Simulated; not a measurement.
# Geometry relaxation, with input and output: Si$_{6}$C$_{6}$O (charge −2) (part 2 of 2)

Si$_{6}$C$_{6}$O (defect cell, 13 atoms in the cell, total charge −2); DFT PBE, scalar-relativistic, plane waves, PAW, no spin polarisation; cutoff 420 eV, 2×2×2 k-mesh, Gaussian smearing of 0.01 eV. The structure derives from a Materials Project entry. It belongs to a series of runs on one base structure; here: O interstitial, charge -2, atoms relaxed at the host's cell.

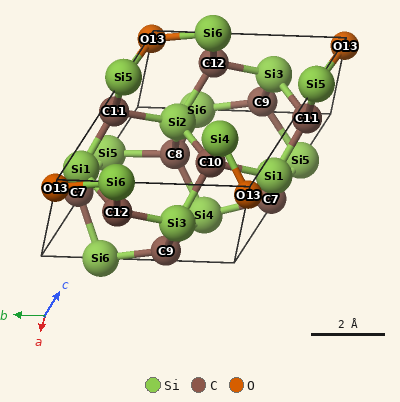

The geometry at step 3 of the log (ball-and-stick view of the cell of the calculation, seen at an oblique angle; atoms are numbered from 1 in the order of the input).

Output, continued:
```
  k-point 0: bands = ["-10.4512", "-4.7259", "-1.9558", "-1.5730", "-1.5730", "-1.0992", "-1.0992", "1.6790", "2.6594", "2.6594", "3.2814", "3.5832", "3.5832", "4.0623", "4.8110", "4.8110", "5.2867", "5.7633", "5.7633", "6.3570", "8.7015", "8.7015", "9.1281", "9.1281", "9.2696", "10.5409", "10.5409", "11.0762", "12.2342", "14.0456", "14.8341", "16.6748", "16.6748", "16.7253", "17.6001", "17.9429", "17.9429", "19.0173", "19.0173", "19.1393", "19.1411"]
  k-point 1: bands = ["-10.3879", "-4.3346", "-3.2805", "-2.5623", "-1.0138", "-0.8681", "-0.3205", "1.4227", "1.7604", "2.7741", "3.0213", "3.6201", "4.1745", "4.8479", "4.9121", "6.1086", "6.3247", "6.4342", "7.0549", "7.3440", "7.6633", "8.0247", "8.0968", "8.7757", "9.1103", "9.4876", "9.9595", "10.3476", "12.6403", "14.7099", "15.1157", "15.1836", "15.6472", "16.4928", "16.5369", "16.8657", "16.9613", "17.6617", "17.7324", "18.9508", "18.9926"]
  k-point 2: bands = ["-10.4087", "-4.6575", "-2.7785", "-1.2829", "-1.2829", "-0.6548", "-0.6548", "0.9791", "0.9791", "2.2585", "2.2585", "2.8897", "4.0410", "4.8530", "5.2305", "5.3896", "6.7195", "6.7195", "7.6547", "8.2031", "8.2031", "8.7054", "8.7054", "9.2397", "9.2397", "9.3933", "9.9360", "9.9360", "14.7989", "14.8556", "14.8556", "15.2979", "15.6127", "15.6127", "16.0412", "16.4666", "16.7081", "16.7081", "17.0008", "18.8478", "18.8749"]
  k-point 3: bands = ["-10.3584", "-3.3113", "-3.3046", "-3.0576", "-1.7876", "-1.6016", "-1.1690", "1.0065", "2.8053", "3.3140", "3.4700", "4.5588", "4.7142", "4.9182", "4.9694", "6.3276", "6.8927", "7.3280", "7.3559", "7.3575", "7.4451", "7.7422", "7.8609", "8.1326", "8.2586", "8.7534", "10.1889", "10.7595", "12.9302", "14.2835", "14.5613", "14.7507", "15.3425", "15.3618", "15.7793", "17.1239", "17.2499", "17.4899", "17.5164", "18.2780", "18.5813"]
--- Relaxed structure (5 steps of the walk, 5 accepted, 0 SCFs on fresh bases) ---
  F+E_penalty+E_count = -5863.17963403 eV   max|allowed force component| = 8.440e-3 eV/Å
  atoms:
    - { symbol: Si, position: [0.5100637756830978, 2.461528752037988e-21, 0.334339919704032] }
    - { symbol: Si, position: [0.5100637756830978, 0.6656600802959682, 0.6656600802959682] }
    - { symbol: Si, position: [0.5100637756830978, 0.334339919704032, 1.0] }
    - { symbol: Si, position: [1.0041962557438395, 0.3080725974724277, 0.30807259747242766] }
    - { symbol: Si, position: [1.0041962557438395, -2.717897404742045e-19, 0.6919274025275725] }
    - { symbol: Si, position: [1.0041962557438395, 0.6919274025275723, 1.0] }
    - { symbol: C, position: [0.8703230826206823, 4.932850385488066e-20, 0.3628386645899455] }
    - { symbol: C, position: [0.8703230826206823, 0.6371613354100546, 0.6371613354100546] }
    - { symbol: C, position: [0.8703230826206823, 0.3628386645899455, 1.0000000000000002] }
    - { symbol: C, position: [0.3852312646064715, 0.3444218954981199, 0.34442189549811997] }
    - { symbol: C, position: [0.3852312646064715, 1.5111861080767073e-19, 0.6555781045018801] }
    - { symbol: C, position: [0.3852312646064715, 0.65557810450188, 1.0] }
    - { symbol: O, position: [0.1072235303377273, 2.877167037283978e-20, -7.416537584484686e-21] }
```

Trajectory as extended XYZ (Å, eV, eV/Å), 5 frames, from step=1 to step=5:
```
13
Lattice="0.0000 0.0000 5.0743 4.6379 -2.6777 0.0000 0.0000 5.3554 0.0000" Properties=species:S:1:pos:R:3:forces:R:3 step=1 energy=-5863.05366
Si    0.0000    1.7870    2.5792    0.0000   0.2229   0.5141
Si    3.0903    1.7842    2.5792   -0.1930  -0.1114   0.5141
Si    1.5476    4.4619    2.5792    0.1930  -0.1114   0.5141
Si    1.4643    0.8454    5.1130   -1.0269  -0.5929  -0.4913
Si    0.0000    3.6645    5.1130    0.0000   1.1857  -0.4913
Si    3.1736    3.5231    5.1130    1.0269  -0.5929  -0.4913
C     0.0000    1.9380    4.4196    0.0000   0.2340  -0.1111
C     2.9596    1.7087    4.4196   -0.2027  -0.1170  -0.1111
C     1.6783    4.3864    4.4196    0.2027  -0.1170  -0.1111
C     1.5821    0.9134    1.9626    0.4010   0.2315  -0.0874
C     0.0000    3.5286    1.9626    0.0000  -0.4630  -0.0874
C     3.0558    3.5911    1.9626   -0.4010   0.2315  -0.0874
O     0.0000    0.0000    0.4851    0.0000   0.0000   0.5270
13
Lattice="0.0000 0.0000 5.0743 4.6379 -2.6777 0.0000 0.0000 5.3554 0.0000" Properties=species:S:1:pos:R:3:forces:R:3 step=2 energy=-5863.15144
Si    0.0000    1.7861    2.5869    0.0000   0.2314   0.1452
Si    3.0911    1.7846    2.5869   -0.2004  -0.1157   0.1452
Si    1.5468    4.4623    2.5869    0.2004  -0.1157   0.1452
Si    1.4433    0.8333    5.1011   -0.5124  -0.2958  -0.1233
Si    0.0000    3.6889    5.1011    0.0000   0.5916  -0.1233
Si    3.1947    3.5110    5.1011    0.5124  -0.2958  -0.1233
C     0.0000    1.9570    4.4191    0.0000  -0.3596  -0.0479
C     2.9431    1.6992    4.4191    0.3114   0.1798  -0.0479
C     1.6948    4.3769    4.4191   -0.3114   0.1798  -0.0479
C     1.5896    0.9178    1.9560    0.2225   0.1285   0.0387
C     0.0000    3.5198    1.9560    0.0000  -0.2570   0.0387
C     3.0483    3.5955    1.9560   -0.2225   0.1285   0.0387
O     0.0000    0.0000    0.5191    0.0000   0.0000  -0.0385
13
Lattice="0.0000 0.0000 5.0743 4.6379 -2.6777 0.0000 0.0000 5.3554 0.0000" Properties=species:S:1:pos:R:3:forces:R:3 step=3 energy=-5863.17480
Si    0.0000    1.7891    2.5913    0.0000   0.0907  -0.0425
Si    3.0885    1.7832    2.5913   -0.0785  -0.0453  -0.0425
Si    1.5494    4.4609    2.5913    0.0785  -0.0453  -0.0425
Si    1.4327    0.8272    5.0948   -0.1500  -0.0866   0.0460
Si    0.0000    3.7010    5.0948    0.0000   0.1732   0.0460
Si    3.2052    3.5049    5.0948    0.1500  -0.0866   0.0460
C     0.0000    1.9523    4.4188    0.0000  -0.2003  -0.0279
C     2.9472    1.7015    4.4188    0.1735   0.1001  -0.0279
C     1.6907    4.3792    4.4188   -0.1735   0.1001  -0.0279
C     1.5952    0.9210    1.9551    0.0325   0.0188   0.0196
C     0.0000    3.5135    1.9551    0.0000  -0.0376   0.0196
C     3.0428    3.5987    1.9551   -0.0325   0.0188   0.0196
O     0.0000    0.0000    0.5285    0.0000   0.0000   0.0142
13
Lattice="0.0000 0.0000 5.0743 4.6379 -2.6777 0.0000 0.0000 5.3554 0.0000" Properties=species:S:1:pos:R:3:forces:R:3 step=4 energy=-5863.17942
Si    0.0000    1.7917    2.5890    0.0000  -0.0137  -0.0079
Si    3.0862    1.7818    2.5890    0.0118   0.0068  -0.0079
Si    1.5517    4.4595    2.5890   -0.0118   0.0068  -0.0079
Si    1.4285    0.8248    5.0955    0.0069   0.0040   0.0042
Si    0.0000    3.7059    5.0955    0.0000  -0.0080   0.0042
Si    3.2094    3.5025    5.0955   -0.0069   0.0040   0.0042
C     0.0000    1.9448    4.4169    0.0000  -0.0145  -0.0053
C     2.9537    1.7053    4.4169    0.0125   0.0072  -0.0053
C     1.6842    4.3830    4.4169   -0.0125   0.0072  -0.0053
C     1.5962    0.9216    1.9551    0.0023   0.0013  -0.0052
C     0.0000    3.5123    1.9551    0.0000  -0.0027  -0.0052
C     3.0417    3.5993    1.9551   -0.0023   0.0013  -0.0052
O     0.0000    0.0000    0.5392    0.0000   0.0000   0.0425
13
Lattice="0.0000 0.0000 5.0743 4.6379 -2.6777 0.0000 0.0000 5.3554 0.0000" Properties=species:S:1:pos:R:3:forces:R:3 step=5 energy=-5863.17963
Si    0.0000    1.7905    2.5882    0.0000  -0.0035  -0.0036
Si    3.0873    1.7824    2.5882    0.0030   0.0017  -0.0036
Si    1.5506    4.4601    2.5882   -0.0030   0.0017  -0.0036
Si    1.4288    0.8249    5.0956   -0.0073  -0.0042   0.0052
Si    0.0000    3.7055    5.0956    0.0000   0.0084   0.0052
Si    3.2091    3.5026    5.0956    0.0073  -0.0042   0.0052
C     0.0000    1.9431    4.4163    0.0000  -0.0003  -0.0023
C     2.9551    1.7061    4.4163    0.0003   0.0002  -0.0023
C     1.6828    4.3838    4.4163   -0.0003   0.0002  -0.0023
C     1.5974    0.9223    1.9548   -0.0039  -0.0023  -0.0017
C     0.0000    3.5109    1.9548    0.0000   0.0045  -0.0017
C     3.0405    3.6000    1.9548    0.0039  -0.0023  -0.0017
O     0.0000    0.0000    0.5441    0.0000   0.0000   0.0071
```

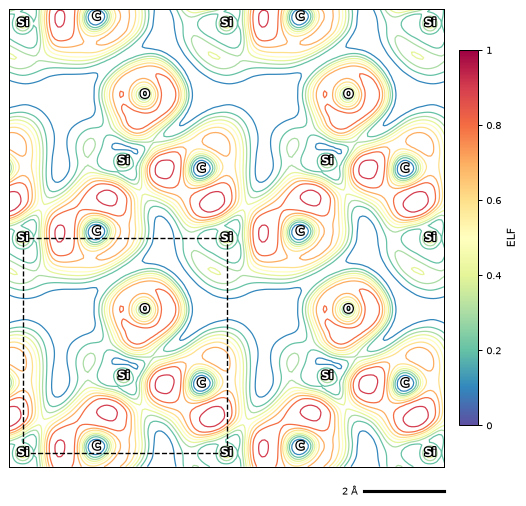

Electron localisation function on the (010) plane of the calculation cell. The plane passes through Si, C and O nuclei. Si–C (1.89 Å): the ELF peaks at about 0.90 between the atoms, as expected for localised, shared-pair bonding. The plotted fields are those of the smooth pseudo-waves, so they aren't physical inside the PAW spheres.

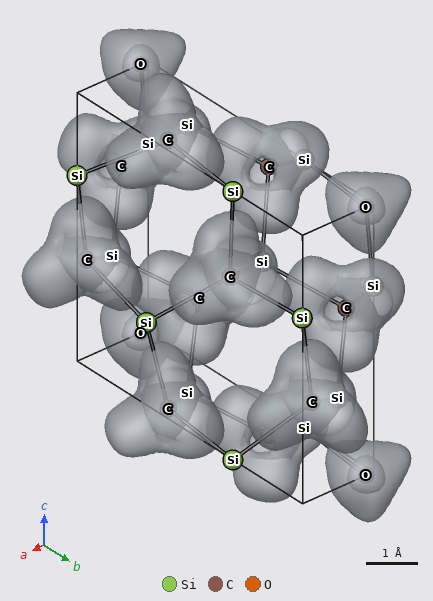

Isosurface of the electron localisation function at 0.7 (grey), seen slightly off an axis. Core shells and regions of very low density are left out. Sticks mark near contacts. The outline is the calculation cell. Values along some short contacts: Si–C (1.83 Å): the ELF peaks at about 0.95 between the atoms (a covalent bond).

This output came from the following input.

Input:
```yaml
crystal:
  lattice:
    - [0.0, 0.0, 5.0742922929]
    - [4.6379047741, -2.6776955698, 0.0]
    - [0.0, 5.3553911397, 0.0]
  atoms:
    - { symbol: Si, position: [0.5082906004, 0.0, 0.3336789303] }
    - { symbol: Si, position: [0.5082906004, 0.6663210697, 0.6663210697] }
    - { symbol: Si, position: [0.5082906004, 0.3336789303, 1.0] }
    - { symbol: Si, position: [1.0076305103, 0.3157332634, 0.3157332634] }
    - { symbol: Si, position: [1.0076305103, 0.0, 0.6842667366] }
    - { symbol: Si, position: [1.0076305103, 0.6842667366, 1.0] }
    - { symbol: C, position: [0.8709884878, 0.0, 0.361874344] }
    - { symbol: C, position: [0.8709884878, 0.638125656, 0.638125656] }
    - { symbol: C, position: [0.8709884878, 0.361874344, 1.0] }
    - { symbol: C, position: [0.3867775448, 0.3411192678, 0.3411192678] }
    - { symbol: C, position: [0.3867775448, 0.0, 0.6588807322] }
    - { symbol: C, position: [0.3867775448, 0.6588807322, 1.0] }
    - { symbol: O, position: [0.0956052364, 0.0, 0.0] }
  host:
    lattice:
      - [3.0919365161, 0.0, 0.0]
      - [-1.545968258, 2.6776955698, 0.0]
      - [0.0, 0.0, 5.0742922929]
    atoms:
      - { symbol: Si, position: [0.3333333333, 0.6666666667, 0.4995817072] }
      - { symbol: Si, position: [0.6666666667, 0.3333333333, 0.9995817072] }
      - { symbol: C, position: [0.3333333333, 0.6666666667, 0.8754182928] }
      - { symbol: C, position: [0.6666666667, 0.3333333333, 0.3754182928] }
total_charge: -2
basis:
  ecutwfc: 420
  xc_grid: 2
kpoints:
  mp_grid: { grid: [2, 2, 2], shift: [0.0, 0.0, 0.0] }
hamiltonian:
  xc: pbe
scf:
  occupations: { method: gaussian, width: 0.01 }
output:
  forces: true
  stress: false
  eigenvalues: true
  charged_corrections:
    defect_position: [0.16666667, 0.0, 0.0]
    epsilon: [[10.2148, 0.0, 0.0], [0.0, 10.2148, 0.0], [0.0, 0.0, 11.3838]]
  write_density: true
  write_potential: true
  elf: true
  volumetric_format: npy
relax:
  adjacent_minimum: "off"
  f_tol: 0.025
  max_steps: 45
```

Launched with:
```bash
dft run input.yaml --threads 4 --pin off --max-ram 8192MiB --backend cpu --events-out ev --progress --plain --runs-dir out
```

Results in brief:

- outcome: converged
- electrons treated: 56
- free energy: −5863.1796 eV
- Fermi energy: 11.655 eV
- gap on the k-point mesh: 1.16 eV
- final volume: 126.03 Å³
- largest force (length of the vector) at the end: 0.010 eV/Å
- hardware: 4 threads of Arm Neoverse V2, 24 GiB of memory available, shared host
- wall time: 2.4 s (CPU time 7.8 s)
- peak memory: 0.4 GiB

The k-point mesh may be coarse for a cell of this size, so the results may not be converged.
